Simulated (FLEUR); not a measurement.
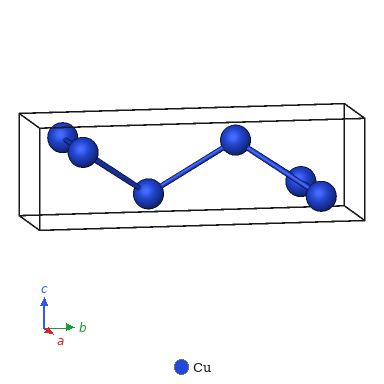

System: Cu, space group Cmcm (No. 63). The picture shows the conventional cell.

Structure:
```
CELL_PARAMETERS angstrom
1.21846 -3.97638 0.00000
1.21846 3.97638 0.00000
0.00000 0.00000 2.47550
ATOMIC_POSITIONS crystal
Cu 0.86613 0.13387 0.75000
Cu 0.13387 0.86613 0.25000
```

How it was computed, with FLEUR MaX-R8.1 (later development tree): all-electron LAPW DFT, no spin polarisation; energies at scaled volumes of the given cell, shape and fractions fixed, counted from the fit's minimum, third-order Birch-Murnaghan fit. Level: SCAN.

- k mesh: 11×11×11
- occupations: Fermi–Dirac
- smearing width: 0.05 eV
- potentials: all electron
- program settings: basis FLAPW, kmax 4.73 1/bohr

Describe the result: the energy against volume. The volume takes the values 11.27, 11.51, 11.99, 12.47, 12.71 Å³/atom.

A third-order Birch–Murnaghan fit gives V0 = 11.83 Å³/atom, B0 = 154 GPa and B′ = 5.1. The energy is 13.61 meV/atom at volume 11.27 Å³/atom and 27.55 meV/atom at 12.71 Å³/atom; the lowest computed point is at volume 11.99 Å³/atom (1.10 meV/atom), and no other minimum shows among the points.

| volume (Å³/atom) | energy (meV/atom) |
| --- | --- |
| 11.27 | 13.61 |
| 11.51 | 4.18 |
| 11.99 | 1.10 |
| 12.47 | 15.26 |
| 12.71 | 27.55 |

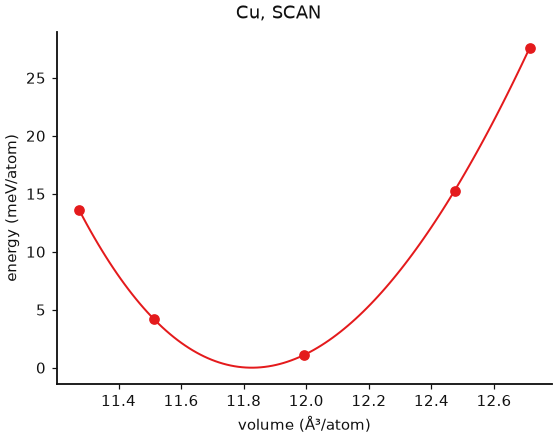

Limits of the calculation: the atomic fractions, and in a volume scan the shape, are frozen while scaling, which makes layered, chain and framework solids too stiff.
